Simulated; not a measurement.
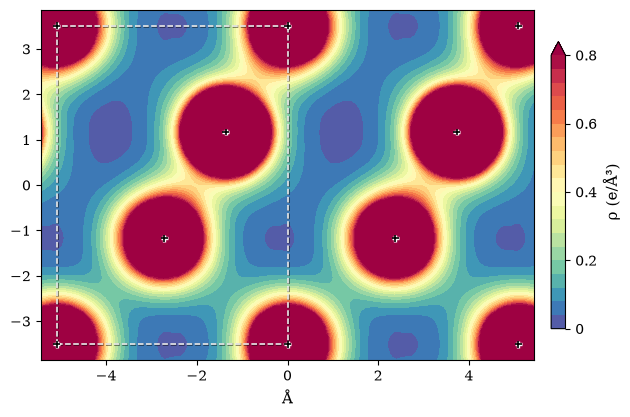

The valence charge density (pseudo) on a plane through atoms (crosses mark nuclei in the plane).

Computed with DFT PBE+D3(BJ), scalar-relativistic, plane waves, PAW.

Candidates:
A. Te₂Pt, a = 4.05 Å, b = 4.05 Å, c = 5.09 Å, α = 90.00°, β = 90.00°, γ = 120.00°. Space group P-3m1.
B. TaS₂, a = 3.30 Å, b = 3.30 Å, c = 17.88 Å, α = 90.00°, β = 90.00°, γ = 120.00°. Space group R3m; a structure from a database of computed crystals, not necessarily the ambient phase; computed without spin polarisation.

Q: Which system is this?

A: Candidate A: Te₂Pt on the (110) plane of the conventional cell, which holds Te and Pt. Te–Pt (2.71 Å): ρ is about 0.48 e/Å³ halfway.

Of two timed runs behind this, the shorter took 48 s of wall time and the longer 2.9 min, on one thread of Intel Xeon Platinum 8259CL (Skylake/Cascade Lake) or Intel Xeon Platinum 8488C (Sapphire Rapids). Shared hosts; development build.
